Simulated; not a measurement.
TlI: several calculations on one system

**1. A change**

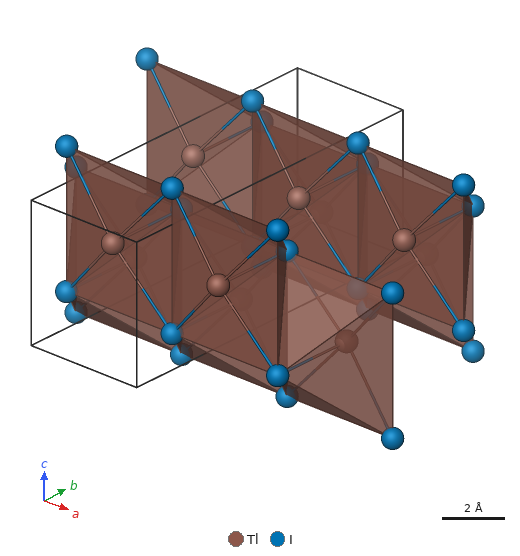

This is a symmetric starting cell of TlI. A polyhedral model of the conventional cell (2 times the calculation's cell), repeated 2 × 1 × 1 with one cell outlined, seen from a free direction. Lengths and directions refer to the drawn axes.

All numbers below come from DFT PBE, scalar-relativistic, plane waves, PAW. Set-up: plane-wave cutoff 420 eV; k-point mesh 6 × 6 × 6; occupations gaussian; smearing width 0.02 eV; no spin polarisation.

Now this is done to it. The cell is strained by +9.8 % along c, +1.4 % along b, +0.2 % along a (volume +11.5 %) and atoms are displaced by up to 0.04 Å (root mean square over those that move 0.03 Å) relative to the cell. No relaxation follows. The starting cell wasn't computed here and needn't be at equilibrium, so the pressure needn't be due to the change alone.

> What is the effect?

The pressure is −0.5 GPa (not all of it need come from the change, since the unchanged cell can be under pressure at this level too). The principal stresses (compression positive) are −0.1 GPa along b, −0.4 GPa along a, −1.1 GPa along c. The largest forces, 0.056 eV/Å, act on 2 I atoms of the calculation's cell. The forces point along the displacements, not back (cosine 0.90). Near-neighbour distances before and after: I–Tl 3.500 → 3.695 Å, I–Tl 3.342 → 3.379 Å. The space group stays Cmcm (No. 63).

Drawn alike, the variant:

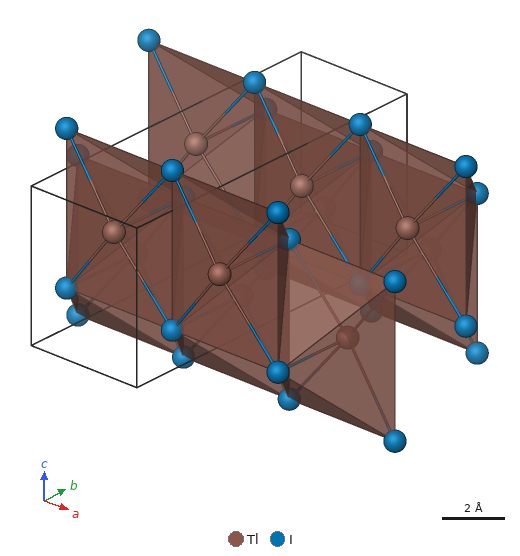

**2. A change**

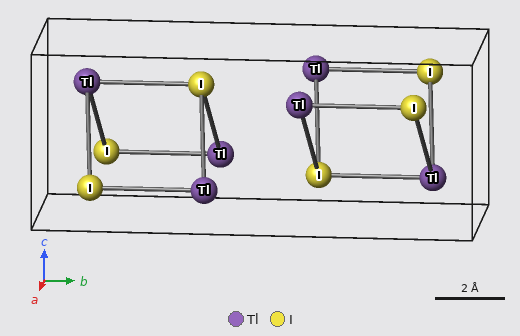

This is a symmetric starting cell of TlI. Style: ball-and-stick. Shown: the conventional cell (2 times the calculation's cell), from a free direction. Lengths and directions refer to the drawn axes.

Computed with DFT LDA, scalar-relativistic, plane waves, PAW. Set-up: plane-wave cutoff 420 eV; k-point mesh 6 × 6 × 6; occupations gaussian; smearing width 0.02 eV; no spin polarisation.

The variant: The cell is strained by −0.6 % along c, −1.9 % along a, −4.2 % along b (volume −6.6 %) and atoms are displaced by 0.06 Å relative to the cell. No relaxation follows. The starting cell wasn't computed here and needn't be at equilibrium, so the pressure needn't be due to the change alone.

Question: What is the effect?

Answer: The pressure is −0.4 GPa (not all of it need come from the change, since the unchanged cell can be under pressure at this level too). The principal stresses (compression positive) are 1.1 GPa along b, −0.8 GPa along a, −1.4 GPa along c. The largest forces, 0.32 eV/Å, act on 2 Tl atoms of the calculation's cell. The forces point straight back along the displacements (cosine −1.00). Near-neighbour distances before and after: I–Tl 3.342 → 3.086 Å, I–Tl 3.500 → 3.459 Å. The space group stays Cmcm (No. 63).

Drawn alike, the variant:

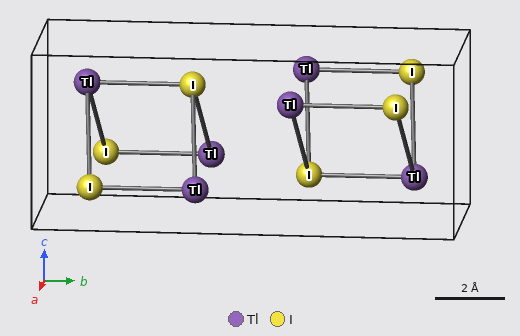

**3. Distortion**

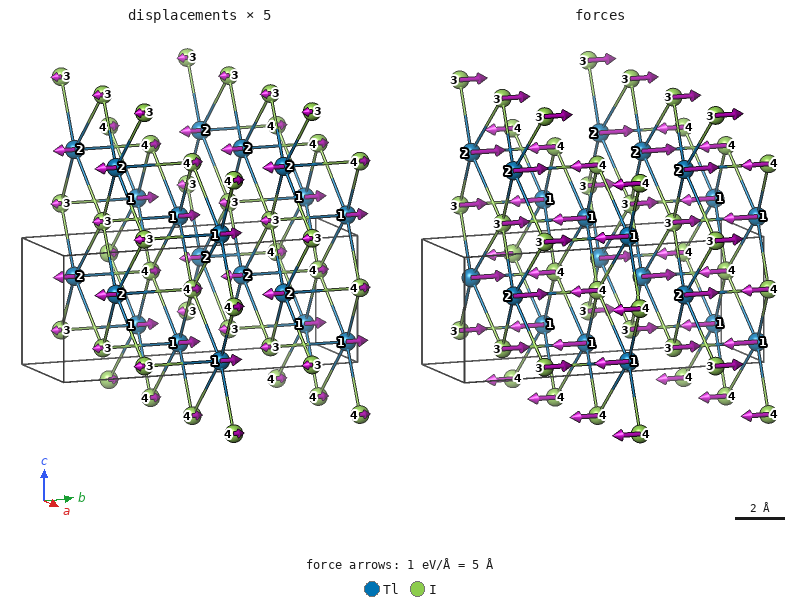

Left: a symmetric starting cell of TlI, with purple arrows for the displacements applied to it (without the part that the change of the cell carries along). Right: the displaced structure with the computed forces. Besides, the cell is strained by +2.0 % along a, +1.9 % along b, −1.1 % along c (volume +2.8 %). A ball-and-stick model of the conventional cell (2 times the calculation's cell), repeated 2 × 1 × 2 with one cell outlined, seen slightly off an axis. Lengths and directions refer to the drawn axes.

These are results of DFT PBE, scalar-relativistic, plane waves, PAW, not measurements. Set-up: plane-wave cutoff 420 eV; k-point mesh 6 × 6 × 6; occupations gaussian; smearing width 0.02 eV; no spin polarisation.

Question: How do the forces relate to the distortion?

Answer: Atoms are displaced by up to 0.19 Å (root mean square over those that move 0.15 Å) relative to the cell: I4 0.10 Å along +b, Tl1 0.19 Å along +b. No relaxation follows. The starting cell wasn't computed here and needn't be at equilibrium, so the pressure needn't be due to the change alone. The pressure is 0.7 GPa (not all of it need come from the change, since the unchanged cell can be under pressure at this level too). The principal stresses (compression positive) are 1.2 GPa along c and 0.4 GPa across it. The largest forces, 0.31 eV/Å, act on Tl1 and Tl2; on Tl1 it points along −b. The forces point straight back along the displacements (cosine −0.98). Among the bonded contacts that change: I–Tl 3.342 → 3.695 Å, I–Tl 3.500 → 3.520 Å. The space group stays Cmcm (No. 63).

**4. Distortion**

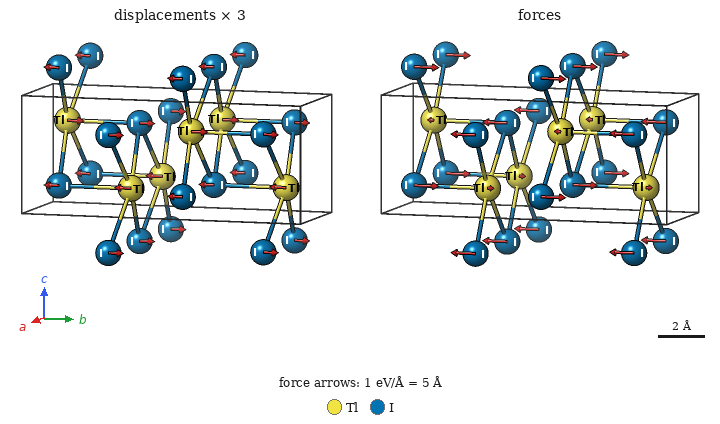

Left: a symmetric starting cell of TlI, with red arrows for the displacements applied to it (without the part that the change of the cell carries along). Right: the displaced structure with the computed forces. Besides, the cell is strained by +2.4 % along b, +1.3 % along a, +0.6 % along c (volume +4.4 %). A ball-and-stick model of the conventional cell (2 times the calculation's cell), seen slightly off an axis. Lengths and directions refer to the drawn axes.

Level of theory: DFT PBE, scalar-relativistic, plane waves, PAW. Settings: plane-wave cutoff 420 eV; k-point mesh 6 × 6 × 6; occupations gaussian; smearing width 0.02 eV; no spin polarisation.

Where do the forces point?

Atoms are displaced by up to 0.27 Å (root mean square over those that move 0.26 Å) relative to the cell. No relaxation follows. The starting cell wasn't computed here and needn't be at equilibrium, so the pressure needn't be due to the change alone. The pressure is 0.8 GPa (not all of it need come from the change, since the unchanged cell can be under pressure at this level too). The principal stresses (compression positive) are 1.1 GPa along c and 0.7 GPa across it. The largest forces, 0.24 eV/Å, act on 2 I atoms of the calculation's cell. The forces mostly point back along the displacements (cosine −0.85). Among the bonded contacts that change: I–Tl 3.342 → 3.402 Å, I–Tl 3.500 → 3.520 Å. The space group stays Cmcm (No. 63).

Wall time of the runs with 4 atoms in the input: PBE single point (3 runs), 33 to 70 s each; LDA single point, 46 s. They ran on one thread (processor not recorded). Launch command: `dft run input.yaml --threads 1 --pin off --max-ram 1331MiB --backend cpu --events-out ev --progress --plain --runs-dir out`. This isn't a like-for-like benchmark. The program was a development build.
